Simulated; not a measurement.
A series of calculations on Ge

**1. Relaxation**

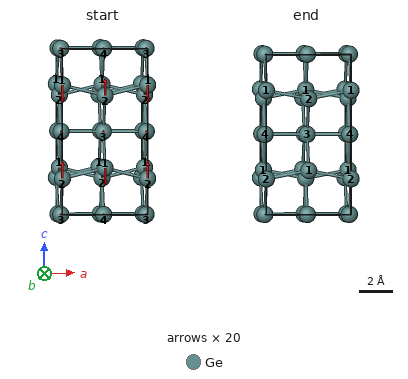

The structure of a crystal of Ge (set up in Fmmm) before (left) and after (right) a relaxation, at one scale. The red arrows give the displacements (the part carried along by the change of the cell is left out), 20 times their true length.

The picture is a ball-and-stick view of the conventional cell (4 times the calculation's cell), seen from a free direction. Lengths and directions refer to the drawn axes.

The calculation used DFT PBEsol, scalar-relativistic, plane waves, PAW. Set-up: plane-wave cutoff 420 eV; k-point mesh 12 × 12 × 12; occupations gaussian; smearing width 0.1 eV; no spin polarisation; cell and atoms relaxed; force threshold 0.005 eV/Å; at most 80 steps.

**Summarise the run.**

The energy falls by 51.7 meV per cell of the calculation in 5 accepted moves (6 points after the start). The largest force component goes from 0.0047 to 0.00062 eV/Å. The pressure goes from −3.54 to 0.01 GPa. The SCF was repeated once at an unchanged geometry on a basis and grid sized afresh for the cell, which shifted the energy by 0.8 meV per cell of the calculation at most. The largest moves relative to the cell, 0.055 Å, are those of Ge1 and Ge2. Ge1 goes along −c. The volume changes by −5.3 %, with a 5.261 → 5.224 Å (−0.7 %), b 5.771 → 5.702 Å (−1.2 %), c 10.231 → 9.873 Å (−3.5 %). Some distances before and after: Ge1–Ge2 2.958 → 2.898 Å, Ge1–Ge2 (another image) 2.710 → 2.663 Å, Ge1–Ge3 2.734 → 2.701 Å, Ge3–Ge4 2.614 → 2.592 Å. Bond angles that change, for instance: Ge2–Ge1–Ge2 152.2° → 157.5°, Ge2–Ge1–Ge2 154.5° → 159.3°, Ge2–Ge1–Ge3 138.0° → 135.5°. The space group stays Fmmm (No. 69).

**2. Scan**

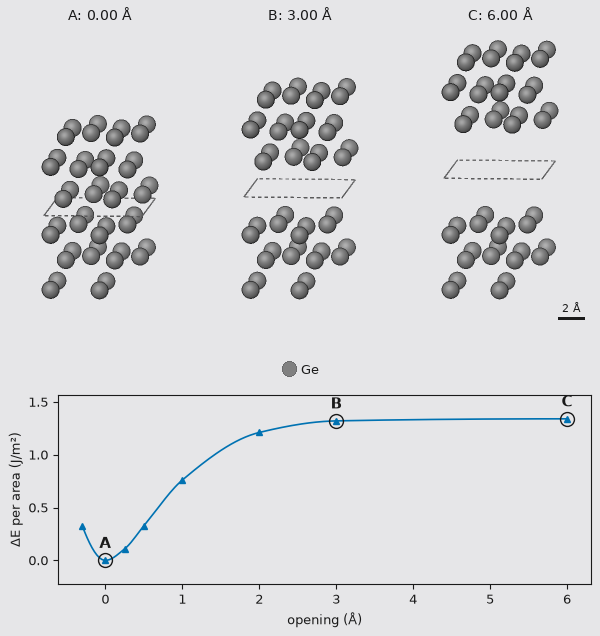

Solid Ge (Fmmm): the crystal is pulled apart rigidly along the normal of the (0 0 1) plane of the conventional cell, at a cut between a plane of Ge below and one of Ge above, 2.21 Å apart. One cut stands in each cell, which starts 9.9 Å high; nothing is relaxed, and the dashed outline marks the cut. The lettered frames are marked on the plot. Style: spheres-only. Shown: the layers on both sides of the cut, from the side, nearly along the cut plane.

These are results of DFT PBEsol, scalar-relativistic, plane waves, PAW, not measurements. Settings: plane-wave cutoff 420 eV; k-point mesh 12 × 12 × 5; occupations gaussian; smearing width 0.15 eV; no spin polarisation. Energies (free energies at the smearing named) are counted from the relaxed crystal.

Describe the profile.

Answer. At the widest opening, 6.00 Å, the energy has risen by 1.341 J/m², where the curve has levelled off: this is the ideal work of separation, the sum of the two unrelaxed surface energies of a slab 9.9 Å thick. The steepest rise lies between 0.25 Å and 0.50 Å, with a mean traction of about 8.7 GPa. Pressing the cut together by 0.30 Å costs 0.327 J/m².

The computed points:

```csv
opening (Å),ΔE per area (J/m²)
−0.30,0.327
0.00,0.000
0.25,0.109
0.50,0.326
1.00,0.760
2.00,1.211
3.00,1.321
6.00,1.341
```

**3. Scan**

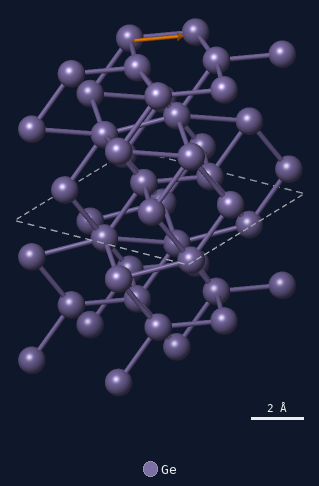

A scan of a crystal of Ge (Fmmm): the crystal above a cut along the (0 0 1) plane of the conventional cell (between a plane of Ge below and one of Ge above, 2.21 Å apart) is slid rigidly by fractions of an in-plane lattice vector 5.70 Å long (a generalised stacking fault). One cut stands in each cell, which starts 9.9 Å high; nothing is relaxed, and the dashed outline marks the cut, the arrow on top the direction of slip. The picture shows the perfect crystal around the cut (dashed). The picture is a ball-and-stick view of the layers on both sides of the cut, seen obliquely from above.

All numbers below come from DFT PBEsol, scalar-relativistic, plane waves, PAW. Set-up: plane-wave cutoff 420 eV; k-point mesh 12 × 12 × 5; occupations gaussian; smearing width 0.15 eV; no spin polarisation. Energies (free energies at the smearing named) are counted from the relaxed crystal.

```
Ge
1.0
    -2.61207   -2.85111    0.00000
     2.61207   -2.85111    0.00000
     0.00000    0.00000    9.87338
Ge
8
Direct
  0.00000 0.00000 0.77632
  0.50000 0.50000 0.27632
  0.00000 0.00000 0.22368
  0.50000 0.50000 0.72368
  0.22726 0.22726 0.50000
  0.72726 0.72726 0.00000
  0.77274 0.77274 0.50000
  0.27274 0.27274 0.00000
```

Question: Give the energy at each point (the slip: 0.000, 0.167, 0.333, 0.500, 1.000).

Answer:
```
slip (fraction of the lattice vector)  γ (mJ/m²)
                                0.000          0
                                0.167        432
                                0.333        617
                                0.500        298
                                1.000          0
```

Points that are alike by symmetry were computed once.

The curve starts and ends at zero, since a full lattice vector restores the crystal. Its highest computed point is 617 mJ/m² at slip 0.333. The points are too sparse to place its extrema closely. Relaxation across the fault would lower the values.

The computed profile (hollow markers are points alike by symmetry):

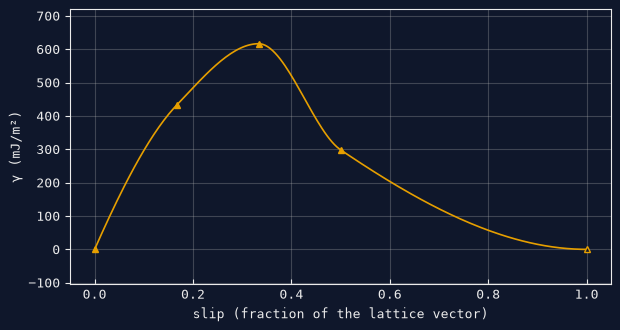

Wall-clock times, where recorded: PBEsol single point (11 runs, 8 atoms), 28 s to 2 min each on 2 threads of Arm Neoverse V2; PBEsol cell relaxation (4 atoms), 2.5 min on 2 threads of Intel Xeon Platinum 8259CL (Skylake/Cascade Lake). Launch command: `dft run input.yaml --threads 2 --pin off --max-ram 5120MiB --backend cpu --events-out ev --progress --plain --runs-dir out`. This isn't a like-for-like benchmark. The hosts were shared with other jobs. The program was a development build.
